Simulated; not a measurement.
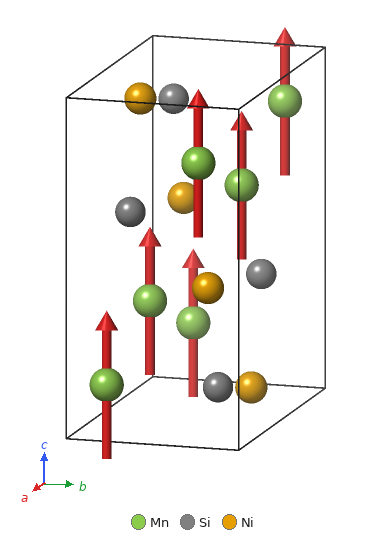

A spheres-only rendering, viewed slightly off an axis. Atoms at the boundary of the simulation cell (the box) are drawn once for each face, edge or corner they touch. Arrows are the site magnetic moments above 0.25 μB (those induced on non-metal atoms are left out); longer means larger, and red and blue are up and down (without spin-orbit coupling the axis itself is arbitrary).

This is the state reached for MnSiNi. Results below were computed with DFT PBE, scalar-relativistic, plane waves, PAW; the settings were wavefunction cutoff 420 eV, k-points on a 6×10×6 grid, Gaussian smearing of 0.1 eV, collinear spins.

### Name the magnetic order and give the moments.

Ferromagnetic (within this cell). Site moments: 4 Mn +2.7 μB. The net spin moment of the whole cell is 11.2 μB, including what lies between the atoms and on sites without an arrow.

It derives from a structure listed in the Materials Project. Earlier steps of the study may have refined or changed the cell and positions. An electronic-structure calculation with the program was run on it.

Time and hardware: the run behind this (12 atoms in its input, 3 SCF iterations) took 2.4 min (wall time) on 4 threads of Arm Neoverse V2, with a peak memory of 2.3 GiB. The host was shared with other jobs. The program was a development build.
